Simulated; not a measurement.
VRu: several calculations on one system

Part 1: Vibrations

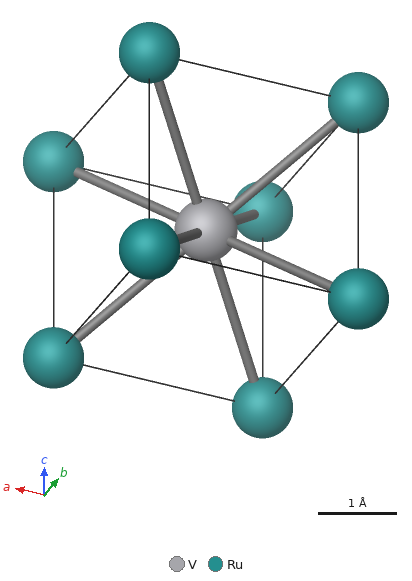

Lattice vibrations of a crystal of VRu, at the zone centre. The picture is a ball-and-stick view of the cell of the calculation, seen from a free direction.

All numbers below come from an electronic-structure code, DFT LDA, scalar-relativistic, plane waves, PAW.

The input:
```yaml
crystal:
  lattice:
    - [2.9513570816, 0.0, 0.0]
    - [0.0, 2.9513570816, 0.0]
    - [0.0, 0.0, 2.9513570816]
  atoms:
    - { symbol: V, position: [0.5, 0.5, 0.5] }
    - { symbol: Ru, position: [0.0, 0.0, 0.0] }
basis:
  ecutwfc: 420
kpoints:
  mp_grid: { grid: [14, 14, 14] }
hamiltonian:
  xc: lda
scf:
  occupations: { method: fermi_dirac, width: 0.15 }
output:
  eigenvalues: true
phonons:
  method: dfpt
  eigenvectors: true
```

Run as
```bash
dft run input.yaml --threads 1 --pin off --max-ram 3072MiB --backend cpu --events-out ev --progress --plain --runs-dir out
```

The frequencies depend somewhat on the k-mesh and the smearing.

### List the optical modes.

The calculation's cell holds 2 atoms, so there are 3 optical modes, in 1 level. The optical modes span T₁u. No level is unstable.

```json
{"level": "1", "symmetry": "T₁u", "frequency (cm⁻¹)": "125", "activity": "infrared-active"}
```

In this calculation the crystal has no gap, so free carriers would screen its infrared response.

The displacement patterns (one member of each degenerate set):

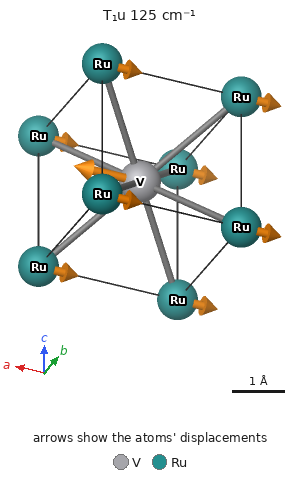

Part 2: Vibrations

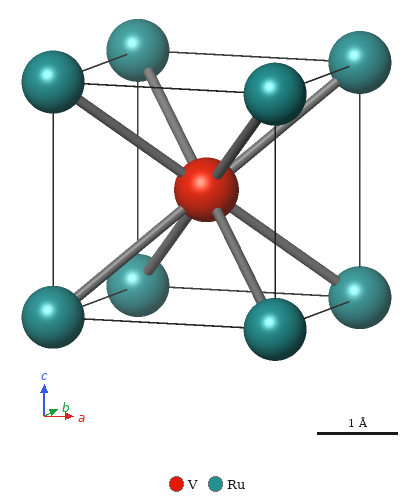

Lattice vibrations of crystalline VRu at 1.02 times its rest volume, space group Pm-3m (No. 221), at the zone centre. A ball-and-stick model of the cell of the calculation, seen slightly off an axis.

Theory: DFT LDA, scalar-relativistic, plane waves, PAW. Settings: plane-wave cutoff 420 eV; k-point mesh 14 × 14 × 14; occupations fermi dirac; smearing width 0.15 eV; no spin polarisation.

The frequencies depend somewhat on the k-mesh and the smearing.

Question: Give the spectrum at this point.

Answer: The calculation's cell holds 2 atoms, so there are 3 optical modes, in 1 level. The optical modes span T₁u. No level is unstable.

```json
{"level": "1", "symmetry": "T₁u", "frequency (cm⁻¹)": "110", "activity": "infrared-active"}
```

In this calculation the crystal has no gap, so free carriers would screen its infrared response.

The modes drawn as arrows (one member of each degenerate set):

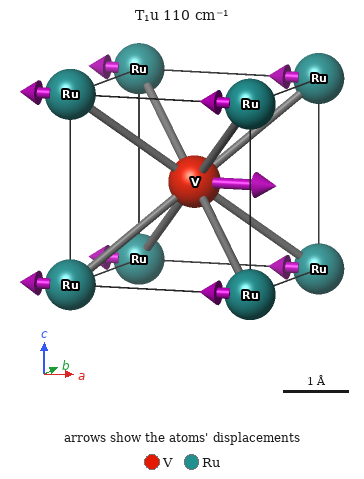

Part 3: Softest mode

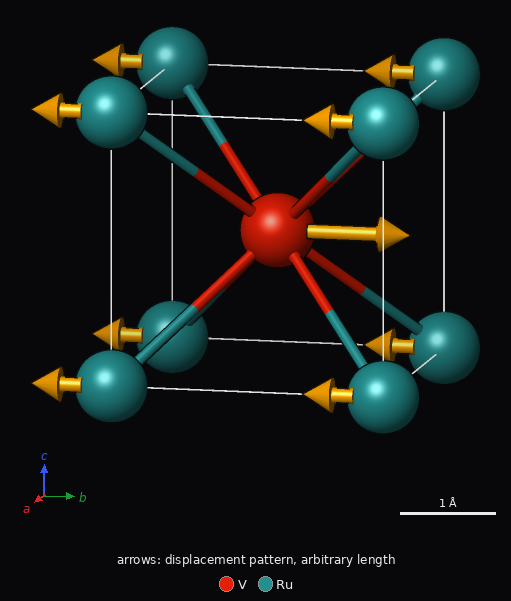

The lowest optical mode of crystalline VRu at 0.98 times its rest volume, space group Pm-3m (No. 221), at the zone centre. Displacements are drawn as orange arrows; their common scale and sign are arbitrary. Style: ball-and-stick. Shown: the cell of the calculation, slightly off an axis.

Computed with an electronic-structure code, DFT LDA, scalar-relativistic, plane waves, PAW. Settings: plane-wave cutoff 420 eV; k-point mesh 14 × 14 × 14; occupations fermi dirac; smearing width 0.15 eV; no spin polarisation.

The frequencies depend somewhat on the k-mesh and the smearing.

> Is the structure stable against all modes at this point?

Yes: this softest mode has a real frequency, and so have all others here. That speaks for this wave vector alone: the rest of the zone isn't judged here. This is the T₁u mode (triply degenerate; one member of the set is drawn) at 139 cm⁻¹, the only optical level, infrared-active by symmetry. The V sublattice moves against the Ru sublattice, along b; the kinetic energy is shared as V 66 %, Ru 34 %. In this calculation the crystal has no gap, so free carriers would screen its infrared response.

Timing: 3 timed runs behind this (LDA phonon) took 44 to 46 s of wall time each, on one thread of Arm Neoverse V1. The hosts were shared, and the program was a development build.
